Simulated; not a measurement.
## Electronic structure of ZrBr$_{3}$ in real space

```
Zr Br
1.0
     7.54081    0.00000    0.00000
    -3.77040    6.53053    0.00000
     0.00000    0.00000    6.26054
Zr Br
2 6
Direct
  0.00000 0.00000 0.50000
  0.00000 0.00000 0.00000
  0.70684 0.00000 0.75000
  0.70684 0.70684 0.25000
  0.29316 0.00000 0.25000
  0.29316 0.29316 0.75000
  0.00000 0.70684 0.75000
  0.00000 0.29316 0.25000
```

Space group P6₃/mcm; a structure taken from a database or generated by program, which may or may not match a known phase.

All numbers below come from DFT PBE, scalar-relativistic, plane waves, PAW.

In a PAW calculation such maps are meaningful between the atoms, not at the nuclei.

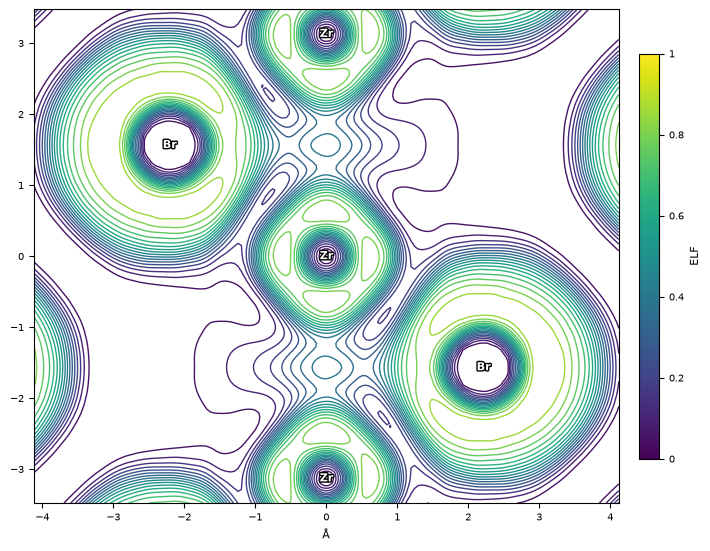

Figure 1. Electron localisation function on the (010) plane of the conventional cell.

Describe what can be read from this map.

Answer.
- Atoms in the plane: Zr and Br.
- Zr–Br (2.71 Å): the ELF is about 0.35 at the midpoint.
- Zr–Zr (3.13 Å): the ELF is about 0.45 at the midpoint.
- The features right at Zr lie inside the PAW spheres, where the map follows smoothed inner orbitals and isn't to be read closely.

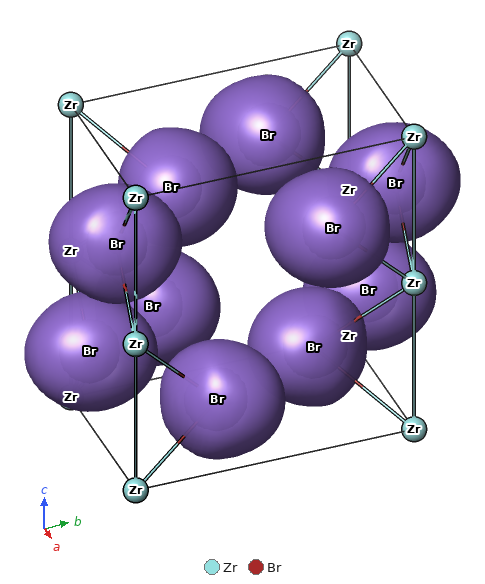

Figure 2. Isosurface of the electron localisation function at 0.75 (purple), seen slightly off an axis. Only the valence region is drawn (cores and ρ < 0.01 e/Å³ removed). Sticks mark near contacts.

Describe the localisation domains.

Answer. At this value the surface marks out six regions wrapped around Br (the valence shell of each), counted in one cell of 8 atoms. Regions shared between cells count once.

Does the calculation make it a metal, or give it a gap?

Answer. It is gapless in this calculation (a metal or semimetal).

Time and hardware: the PBE cell relaxation behind this (8 atoms in its input) took 1.7 min of wall time on one thread of Intel Xeon at 2.5 GHz (Skylake/Cascade Lake), with a peak memory of 0.68 GiB. The command was `dft run input.yaml --threads 1 --pin off --max-ram 2560MiB --backend cpu --events-out ev --progress --plain --runs-dir out`. The host was shared with other jobs. The program was a development build.
